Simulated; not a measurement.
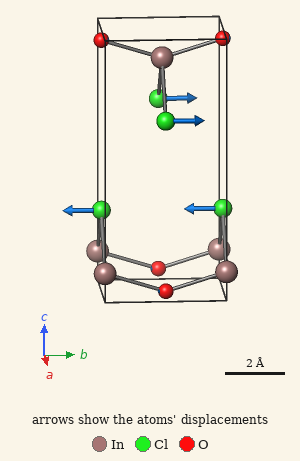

The lowest optical mode of a crystal of InClO, space group Pmmn (No. 59), at the zone centre. The blue arrows give the relative displacements of the atoms. A ball-and-stick model of the cell of the calculation, seen from a free direction.

Theory: DFT PBE, scalar-relativistic, plane waves, PAW.

Input
```yaml
crystal:
  lattice:
    - [3.576305234, 0.0, 0.0]
    - [0.0, 4.1509261952, 0.0]
    - [0.0, 0.0, 9.1354257172]
  atoms:
    - { symbol: In, position: [0.0, 0.0, 0.1104242214] }
    - { symbol: In, position: [0.5, 0.5, 0.8895757786] }
    - { symbol: Cl, position: [0.0, 0.5, 0.6898685217] }
    - { symbol: Cl, position: [0.5, 0.0, 0.3101314783] }
    - { symbol: O, position: [0.5, 0.0, 0.9598384754] }
    - { symbol: O, position: [0.0, 0.5, 0.0401615246] }
basis:
  ecutwfc: 420
kpoints:
  mp_grid: { grid: [8, 8, 4] }
hamiltonian:
  xc: pbe
scf:
  occupations: { method: fixed }
output:
  eigenvalues: true
phonons:
  method: dfpt
  dielectric: true
  rigid_motions: translations
  eigenvectors: true
```

Frequencies are those without the non-analytic (LO–TO) term.

### Is this crystal at a minimum with respect to the drawn distortion?

Yes: this softest mode has a real frequency, and so have all others here. That speaks for this wave vector alone: the rest of the zone isn't judged here. This is the B₃g mode at 2.06 THz, the lowest optical level, Raman-active by symmetry. All motion is along b; atoms of one kind move against one another, with no net shift of any sublattice; the Cl–In, In–O bond lengths don't change to first order, so for these it is a bending, tilting or sliding motion; the kinetic energy is shared as Cl 99 %, In 1 %.

Cost: the PBE phonon run behind this took 3.9 min on 4 threads (processor not recorded). The program was a development build.
